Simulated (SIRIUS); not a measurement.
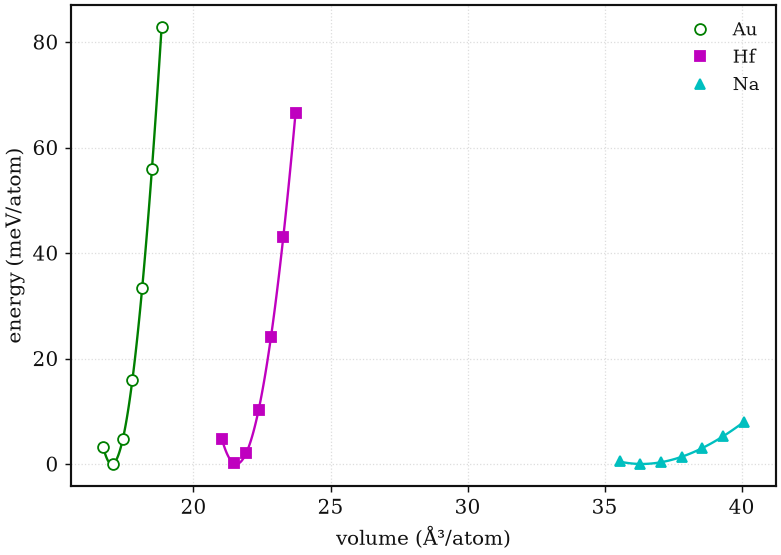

The figure shows the energy against volume, with one curve for each element, for Au, Hf and Na (all in space group P6_3/mmc (No. 194)).

Computed with SIRIUS 7.12.0: all-electron LAPW DFT, no spin polarisation; energies at scaled volumes of the given cell, shape and fractions fixed, counted from the fit's minimum, third-order Birch-Murnaghan fit. Level: PBEsol.

- occupations: Fermi–Dirac
- smearing width: 0.05 eV
- potentials: all electron FP LAPW

Settings that differ: Au: k mesh 11×11×6; Hf: k mesh 10×10×5; Na: k mesh 8×8×5.

Tabulate the plotted points.

Au:
```json
{"volume (Å³/atom)": "16.70", "energy (meV/atom)": "3.28"}
{"volume (Å³/atom)": "17.06", "energy (meV/atom)": "0.01"}
{"volume (Å³/atom)": "17.42", "energy (meV/atom)": "4.70"}
{"volume (Å³/atom)": "17.77", "energy (meV/atom)": "15.88"}
{"volume (Å³/atom)": "18.13", "energy (meV/atom)": "33.30"}
{"volume (Å³/atom)": "18.48", "energy (meV/atom)": "55.84"}
{"volume (Å³/atom)": "18.84", "energy (meV/atom)": "82.83"}
```

Hf:
```json
{"volume (Å³/atom)": "21.04", "energy (meV/atom)": "4.65"}
{"volume (Å³/atom)": "21.49", "energy (meV/atom)": "0.22"}
{"volume (Å³/atom)": "21.93", "energy (meV/atom)": "2.10"}
{"volume (Å³/atom)": "22.38", "energy (meV/atom)": "10.31"}
{"volume (Å³/atom)": "22.83", "energy (meV/atom)": "24.13"}
{"volume (Å³/atom)": "23.28", "energy (meV/atom)": "43.06"}
{"volume (Å³/atom)": "23.72", "energy (meV/atom)": "66.52"}
```

Na:
```json
{"volume (Å³/atom)": "35.54", "energy (meV/atom)": "0.48"}
{"volume (Å³/atom)": "36.30", "energy (meV/atom)": "-0.04"}
{"volume (Å³/atom)": "37.06", "energy (meV/atom)": "0.38"}
{"volume (Å³/atom)": "37.81", "energy (meV/atom)": "1.36"}
{"volume (Å³/atom)": "38.57", "energy (meV/atom)": "3.04"}
{"volume (Å³/atom)": "39.33", "energy (meV/atom)": "5.26"}
{"volume (Å³/atom)": "40.08", "energy (meV/atom)": "8.02"}
```

Keep in mind: spin-orbit coupling left out, heavy elements (Au); the atomic fractions, and in a volume scan the shape, are frozen while scaling, which makes layered, chain and framework solids too stiff.

Timing: 3 timed runs behind this (PBEsol equation of state; inputs of 2 atoms) took 5 to 16 min of wall time each, on one thread of Arm Neoverse V1 or Intel Xeon at 2.5 GHz (Skylake/Cascade Lake). The hosts were shared, so the times are rough.
